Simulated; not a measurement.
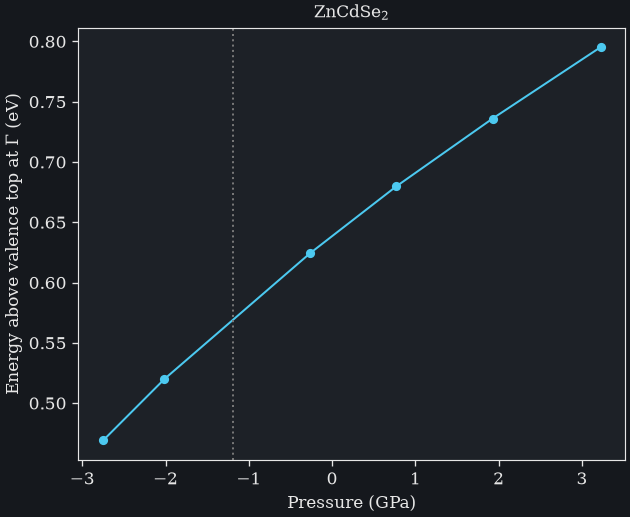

Lowest conduction level at Γ, counted from the valence-band top at Γ. One run is left out (dotted line).

System: ZnCdSe₂, space group R3m, 4 atoms in the primitive cell. The cell is scaled at fixed shape and fractional positions. At 26.73 Å³/atom, a = 4.225 Å, c = 20.751 Å (hexagonal axes). Method: PBE, built-in PAW, no spin polarisation, no spin-orbit coupling, 7×7×7 k mesh, 420 eV cutoff, Fermi-Dirac smearing of 0.05 eV.

| pressure | Γ (eV) | volume (Å³/atom) |
| --- | --- | --- |
| −2.7 GPa | 0.47 | 28.34 |
| −2.0 GPa | 0.52 | 27.80 |
| −0.3 GPa | 0.62 | 26.73 |
| 0.8 GPa | 0.68 | 26.20 |
| 1.9 GPa | 0.74 | 25.66 |
| 3.2 GPa | 0.80 | 25.13 |

Q: Estimate the values at −1.2 GPa.

A: A fit through the other points gives 0.56 eV at Γ (a straight line). The run itself gives 0.57 eV, within 0.01 eV of the estimate.

Spin-orbit coupling is left out, which matters for Se. LDA, GGA and most meta-GGA functionals understate gaps. The cell comes from a database of computed structures, and whether it is the stable form of this composition wasn't checked. A mesh with an odd division misses points of the zone boundary, where a smaller gap can lie.

Timing: 7 timed runs behind this (PBE single point; inputs of 4 atoms) needed 6.1 to 9.5 s of wall time each (median 7.4 s), on 2 threads of Arm Neoverse V2. Launch command: `dft run input.yaml --threads 2 --pin off --max-ram 5120MiB --backend cpu --events-out ev --progress --plain --runs-dir out`. The hosts were shared, so the times are rough. The program was a development build.
